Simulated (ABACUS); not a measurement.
# ScTe: 7 runs along one coordinate

System: ScTe (P6₃/mmc, 4 atoms in the cell).
Method: Kohn-Sham DFT of a periodic cell, PBE, PseudoDojo NC SR 0.4.1 PBE standard, no spin polarisation (ABACUS 3.10.1).

The 7 runs differ only in the geometry, by an even scaling of the cell at fixed fractional positions. The structure derives from an entry of the Crystallography Open Database.

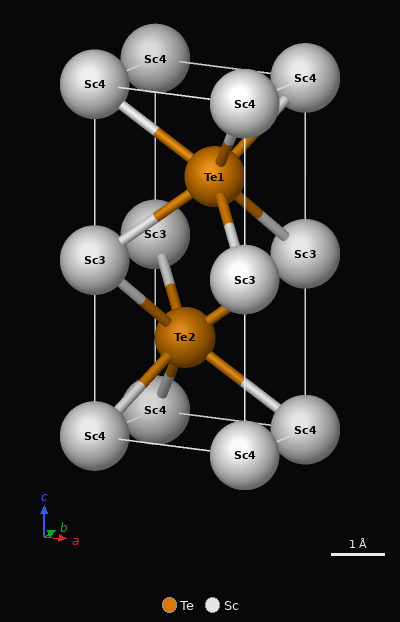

Figure 1. The structure of run 4 (ball-and-stick view of the cell of the calculation, seen slightly off an axis; atoms are numbered from 1 in the order of the input).

## Input file of run 4
```
INPUT_PARAMETERS
suffix              ScTe
calculation         scf
basis_type          pw
pseudo_dir          ./
symmetry            1
dft_functional      pbe
ecutwfc             83
pseudo_rcut         10
nspin               1
nbands              33
ks_solver           dav
smearing_method     fd
smearing_sigma      0.00367493
scf_thr             1e-08
scf_nmax            100
mixing_type         broyden
mixing_beta         0.7
cal_force           1
cal_stress          1
kpar                4
```

## File STRU of run 4
```
ATOMIC_SPECIES
Te 127.6000 Te.upf
Sc 44.9559 Sc.upf

LATTICE_CONSTANT
1.8897261246

LATTICE_VECTORS
4.1220000000 0.0000000000 0.0000000000
-2.0610000000 3.5697567144 0.0000000000
0.0000000000 0.0000000000 6.7350000000

ATOMIC_POSITIONS
Direct

Te
0.0
2
0.6666666667 0.3333333333 0.7500000000 1 1 1
0.3333333333 0.6666666667 0.2500000000 1 1 1

Sc
0.0
2
0.0000000000 0.0000000000 0.5000000000 1 1 1
0.0000000000 0.0000000000 0.0000000000 1 1 1
```

## File KPT of run 4
```
K_POINTS
0
Gamma
8 8 4 0 0 0
```

Command:
```bash
OMP_NUM_THREADS=1 mpirun -np 4 abacus > log
```

Run 5 differs from it as follows:
```diff
-4.1220000000 0.0000000000 0.0000000000
--2.0610000000 3.5697567144 0.0000000000
-0.0000000000 0.0000000000 6.7350000000
+4.1492988088 0.0000000000 0.0000000000
+-2.0746494044 3.5933981763 0.0000000000
+0.0000000000 0.0000000000 6.7796039489
```

## Results, with one run withheld

| run | volume per atom (Å³) | free energy per atom, from the lowest run given (meV) | pressure (GPa) |
| --- | --- | --- | --- |
| 1 | 23.289 | 61.04 | 8.36 |
| 2 | 23.785 | 38.25 | 6.37 |
| 3 | 24.280 | 21.30 | 4.58 |
| 4 | 24.776 | 9.61 | 2.96 |
| 5 | 25.271 | ? | ? |
| 6 | 25.767 | 0.00 | 0.19 |
| 7 | 26.262 | 1.20 | −0.98 |

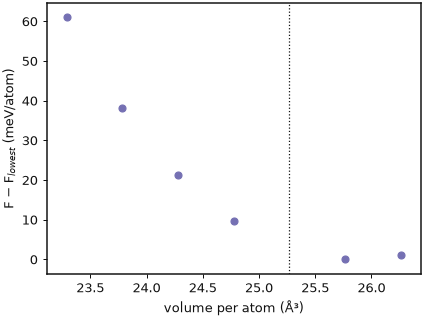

Figure 2. Free energy per atom of the runs given; the dotted line marks run 5.

What should run 5 give?

A cubic polynomial in V^(−2/3) (the Birch–Murnaghan form), fitted to the 6 runs given, misses them by at most 0.01 meV per atom. With x = V^(−2/3) − 0.11804 Å⁻², it reads F = 11.944 + 6563.7 x + 9.0145e+05 x² + 1.1187e+06 x³ (meV per atom). At run 5 it gives 2.67 meV per atom, and the run itself gives 2.66. The slope of the fit gives a pressure −dF/dV of 1.53 GPa there, and the run prints 1.51 GPa. The fit has its minimum at 25.853 Å³ per atom, where V d²F/dV² gives 64.1 GPa. Cell shape and fractional positions are held, so this is the stiffness under even scaling; the relaxed bulk modulus wasn't computed.

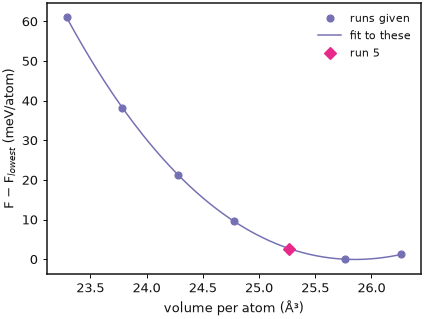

Figure 3. The fit and the withheld run.

## Some lines of the output (run 5)
```
[...]
                             Volume (A^3) = 101.084
 E_Fermi        0.8830044483         12.0138918564
 E_Fermi        0.8847823293         12.0380811677
 E_Fermi        0.8871527257         12.0703320656
 E_Fermi        0.8879577400         12.0812848475
 E_Fermi        0.8877867385         12.0789582521
 E_Fermi        0.8878865380         12.0803160949
 E_Fermi        0.8878542709         12.0798770777
 E_KS(sigma->0) -613.3576643755      -8345.1591474781
 E_Fermi        0.8878695001         12.0800842815
 final etot is -8345.1689536 eV
 EFERMI = 12.080084281 eV
 TOTAL-PRESSURE: 15.123997 KBAR
 !FINAL_ETOT_IS -8345.1689535769637587 eV
```

Cost: 7 timed runs behind this (PBE equation of state; inputs of 4 atoms) needed 49 to 60 s of wall time each (median 51 s), on 4 MPI ranks of Intel Xeon Platinum 8259CL (Skylake/Cascade Lake). The hosts were shared with other jobs, which can slow a run.
